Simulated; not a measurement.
A structure file:

```cif
data_structure
_symmetry_space_group_name_H-M 'P 1'
_symmetry_Int_Tables_number 1
_cell_length_a 2.4296
_cell_length_b 2.4677
_cell_length_c 4.1420
_cell_angle_alpha 90.000
_cell_angle_beta 107.055
_cell_angle_gamma 90.000
_cell_volume 23.74
loop_
_atom_site_label
_atom_site_type_symbol
_atom_site_fract_x
_atom_site_fract_y
_atom_site_fract_z
_atom_site_occupancy
Cu1 Cu 0.94351 0.71806 0.74901 1
Cu2 Cu 0.05649 0.28194 0.25099 1
```

What crystal do these data define?

The element is copper. The structure has P-1 (No. 2) symmetry and a primitive triclinic lattice. The cell holds two atoms. The numbers of neighbours within bonding distance are Cu 7. Some metal-metal contacts may not be counted.

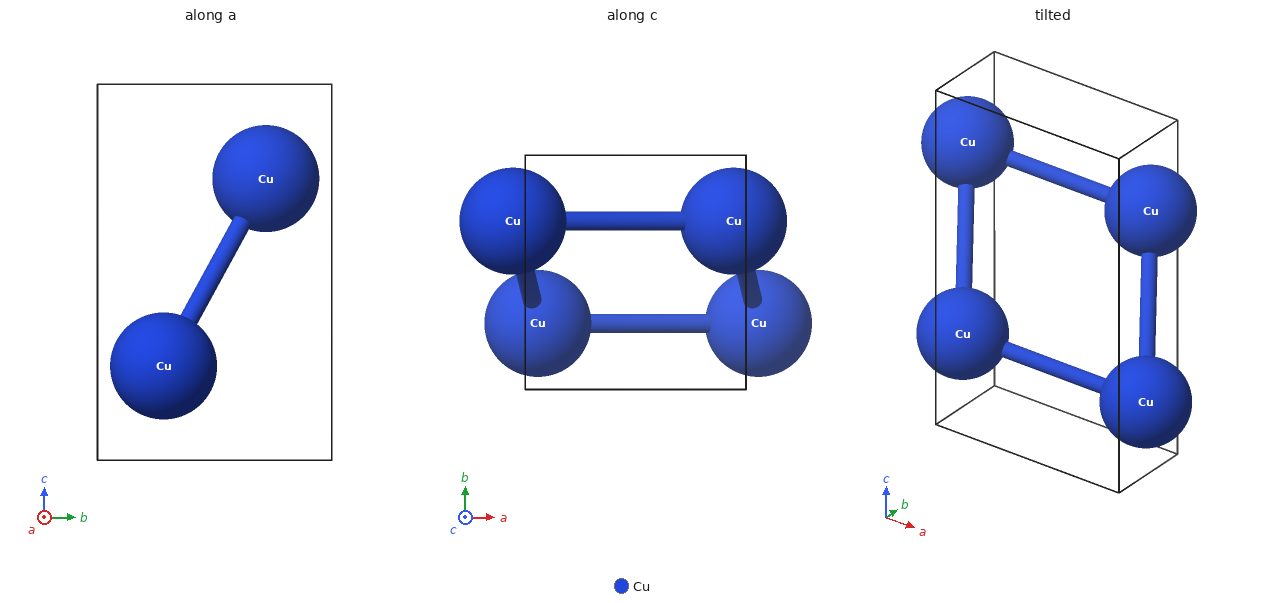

View along the a axis, along the c axis and slightly off an axis, drawn as a ball-and-stick model. Lines trace the edges of the conventional unit cell. Colours: copper blue.

Its origin is a structure listed in the Materials Project. The cell was then strained or its atoms displaced on purpose. An electronic-structure calculation with the program was run on it.

At this level of theory the run's own cell isn't at rest (force components up to 0.7 eV/Å), so its distances can differ from those at equilibrium, the more so the softer the solid.

The PBEsol single point behind this (2 atoms in its input) took 9.5 s on 2 threads of Intel Xeon 6975P-C (Granite Rapids), with a peak memory of 0.86 GiB. Launch command: `dft run input.yaml --threads 2 --pin off --max-ram 5120MiB --backend cpu --events-out ev --progress --plain --runs-dir out`. The host was shared with other jobs. The program was a development build.
